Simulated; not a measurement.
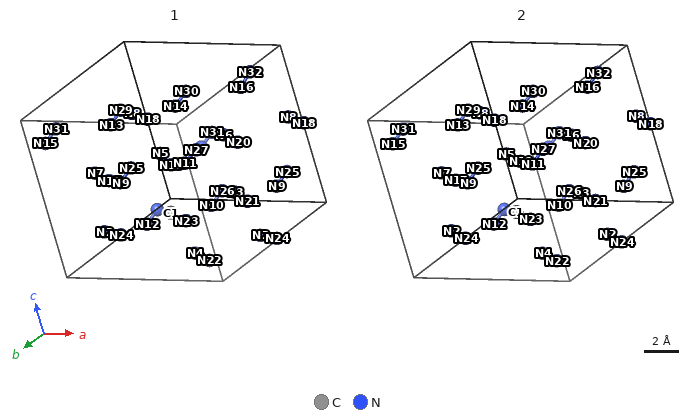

Two geometries of a defect cell of composition CN$_{31}$, drawn at one scale. One is the start of a relaxation, the other its converged end. Style: ball-and-stick. Shown: the cell of the calculation (origin shifted), from a free direction.

Method: DFT PBE+D3(BJ), scalar-relativistic, plane waves, PAW. Set-up: plane-wave cutoff 420 eV; k-point mesh 2 × 2 × 2; occupations gaussian; smearing width 0.01 eV; mesh shifted by (0.5, 0.5, 0.5); collinear spin; atoms relaxed in a fixed cell; force threshold 0.025 eV/Å; at most 45 steps.

Question: Which of the two is the end point?

Answer: Structure 1 is the relaxed one. Case: C on a N site (f), charge +0, atoms relaxed at the host's cell. The largest moves, 0.25 Å, are those of N atoms. Largest moves by element: N 0.25 Å, C 0.11 Å. The lattice vectors keep their values. Near-neighbour distances that change, for instance: C–N 1.102 → 1.172 Å. Over 8 accepted moves (12 points after the start) the energy falls by 0.310 eV per cell of the calculation. Largest force component: 6.5 eV/Å at the start, 0.0011 eV/Å at the end. The line search rejected the trial steps at points 1, 8 of the run, counted from 0. 2 steps only repeated the SCF at the same geometry. The forces were under the threshold at step 6 (counted from 0), but the run went on from there.

Run time: the PBE+D3(BJ) relaxation behind this (32 atoms in its input) took 7 min (wall time) on 4 threads (processor not recorded). The command was `dft run input.yaml --threads 4 --pin off --max-ram 6144MiB --backend cpu --events-out ev --progress --plain --runs-dir out`. The program was a development build.
